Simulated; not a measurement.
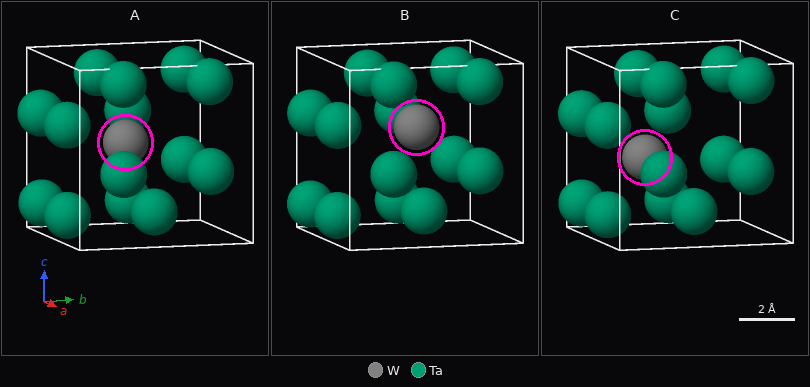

3 geometries from a converged minimum-energy path of a defect cell of composition Ta14W (15 atoms in the cell), shuffled. A spheres-only model of the simulation cell (origin moved), seen slightly off an axis. The moving atom is ringed, with any periodic copies.

Method: DFT PBE, scalar-relativistic, plane waves, PAW. Run with plane-wave cutoff 420 eV; k-point mesh 4 × 4 × 4; Gaussian smearing 0.1 eV; 5 movable images; climbing image.

**Which of them lies highest in energy?**

A. In order along the path, whose images run from 0 to 6: C (image 1, +0.41 eV), A (image 3, +1.36 eV), B (image 5, +0.41 eV). The W atom travels furthest, 3.08 Å from end to end, along [1 1 1], on a straight line. At the highest image its nearest neighbour (Ta) is 2.76 Å away, against 2.78 Å at the start, and the surrounding atoms stand up to 0.06 Å off the mean of their end positions.

Limits of the set-up: the periodic images lie only 6.6 Å apart, so the values are limited by the cell's size.

Cost: 23 min on 4 threads of Arm Neoverse V1, with other jobs on the host, peak memory 4.3 GiB.
